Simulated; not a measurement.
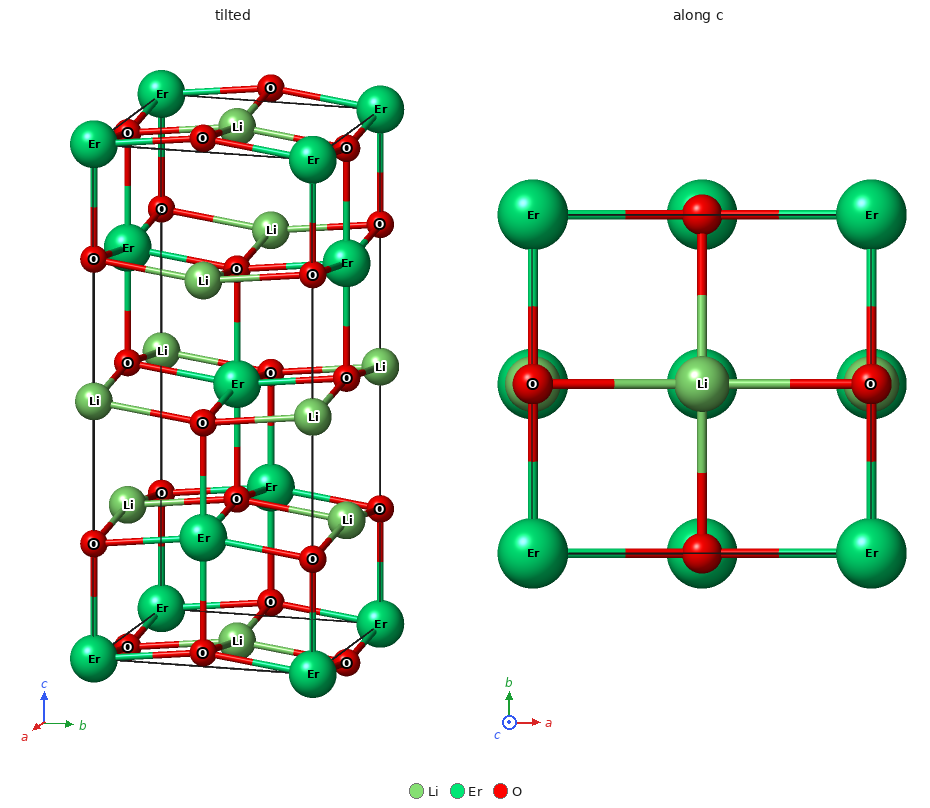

We look at a ball-and-stick model of the crystal slightly off an axis and along the c axis. The edges of the conventional unit cell are marked.

Lattice: a = 4.429 Å, b = 4.429 Å, c = 10.221 Å, α = 90.00°, β = 90.00°, γ = 90.00°.

The bonds drawn are Er–O up to 2.81 Å, Li–O up to 2.52 Å (cut-off distances).

Formula?

LiErO₂. The cell holds 4 Li, 4 Er, 8 O, counting shared atoms by their share.

Identify the Bravais lattice.

Body-centred tetragonal.

Space group?

I4_1/amd (No. 141), with Li on 4b, Er on 4a and O on 8e.

Which atoms are bonded to O?

Three Er and two Li in a distorted square pyramidal arrangement (about 2.2 to 2.3 Å to Er, 2.2 Å to Li).

What is Li bonded to?

Four O in a distorted square planar arrangement at about 2.2 Å.

Describe the connectivity.

The bonds build a three-dimensional framework.

Provenance: a structure as deposited in the Crystallography Open Database. Earlier steps of the study may have refined or changed the cell and positions. It was run through an electronic-structure code as a DFT input.

The run behind this (8 atoms in its input) took 3.8 min on 2 threads of Arm Neoverse V1, with a peak memory of 0.85 GiB. Launch command: `dft run input.yaml --threads 2 --pin off --max-ram 5120MiB --backend cpu --events-out ev --progress --plain --runs-dir out`. The host was shared, so the time is rough. The program was a development build.
